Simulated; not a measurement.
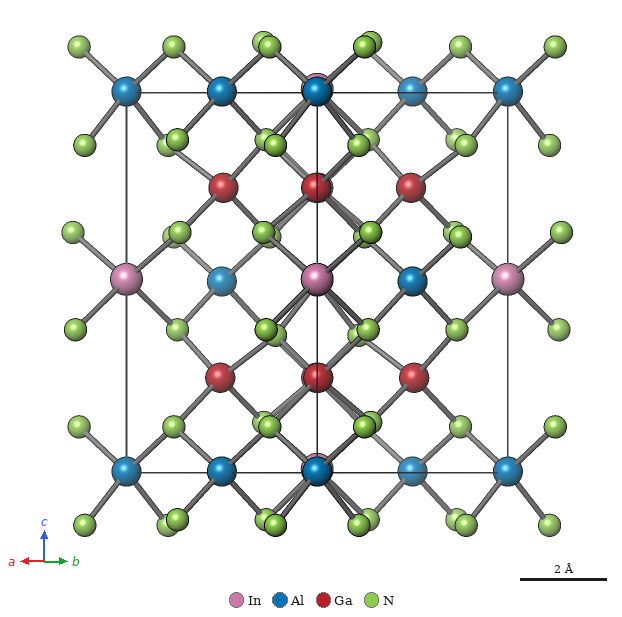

We look at a ball-and-stick model of the crystal along [110]. The lines enclose the conventional unit cell; boundary atoms appear with their images. Some atoms of the next cells are drawn as well.

The lattice constants are a = 6.337 Å, b = 6.337 Å, c = 8.926 Å, α = 90.00°, β = 90.00°, γ = 90.00°.

Bonding distances used: Al–N up to 2.37 Å, Ga–N up to 2.41 Å, In–N up to 2.77 Å (cut-off distances).

The composition is Al2InGa4N8.

### Give the crystal system and centring.

Body-centred orthorhombic.

### What does the coordination shell of In look like?

Each In has four N in a tetrahedral arrangement at about 2.1 Å.

### How many neighbours does Ga have, and of what kind?

Each Ga has four N in a distorted tetrahedral arrangement at about 1.9 Å.

### What is the topology of the bonding, in broad terms?

The bonds build a three-dimensional framework.

Origin of the cell: a structure listed in the Materials Project, repeated into a supercell with a point defect put in. Earlier steps of the study may have refined or changed the cell and positions. It was the input of a calculation with the program.

Cost: a run of the PBE path search behind this (15 atoms in its input) needed 33 min on 4 threads of AMD EPYC 9R45 (Zen 5), with a peak memory of 2.5 GiB. Launch command: `dft run input.yaml --threads 4 --pin off --max-ram 10240MiB --backend cpu --events-out ev --progress --plain --runs-dir out`. The host was shared, so the time is rough. The program was a development build.
